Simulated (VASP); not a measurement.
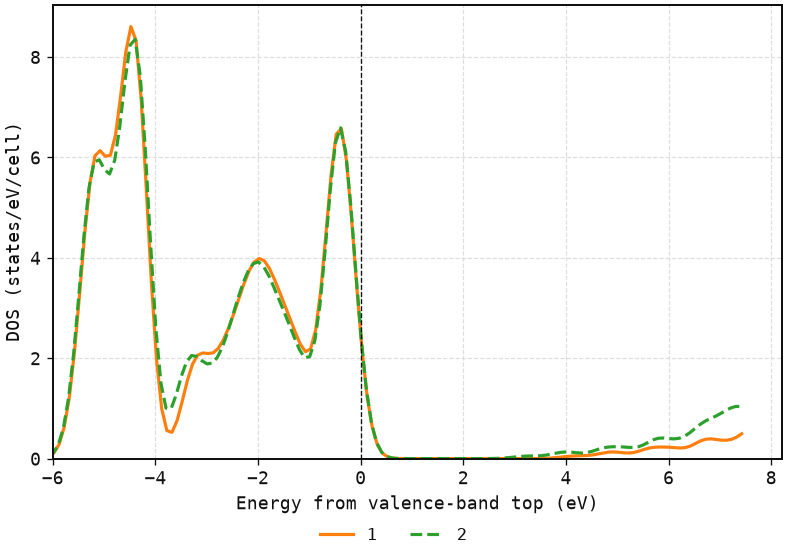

Total densities of states of fluorite-type CdF2, space group Fm-3m (No. 225), 3 atoms in the primitive cell (cubic a = 5.394 Å), by two methods on the same cell. The DOS curves are built from the levels of the k mesh with Gaussians 0.55 eV wide, which also blur the band edges; ripples of that width can come from the mesh. Each is counted from its own valence-band top.

> Which curve is which? The methods: r2SCAN, LDA.

1 is r2SCAN; 2 is LDA. r2SCAN gives a gap of 3.74 eV and LDA gives a gap of 2.79 eV.

Settings. r2SCAN: VASP PAW PBE potentials, release 64 (Cd, F), no spin polarisation, no spin-orbit coupling, 10×10×10 k mesh, 520 eV cutoff, Gaussian smearing of 0.03 eV (VASP). LDA: VASP PAW LDA potentials, release 64 (Cd, F), no spin polarisation, no spin-orbit coupling, 10×10×10 k mesh, 520 eV cutoff, Gaussian smearing of 0.03 eV (VASP 6.6.1).

Gaps are the smallest over all k points computed. The cell is at 1 GPa in r2SCAN and −5 GPa in LDA. LDA, GGA and most meta-GGA functionals understate gaps. The cell was derived from a database entry in an earlier step, so it needn't be the measured one. r2SCAN: the PAW data sets were made with another functional.

Wall times with 3 atoms in the input: LDA band structure, 20 s; r2SCAN band structure, 87 s. They ran on 2 MPI ranks of Intel Xeon 6975P-C (Granite Rapids). Launch command: `mpirun -np 2 vasp_std > vasp.out`. This isn't a like-for-like benchmark. The hosts were shared with other jobs, which can slow a run.
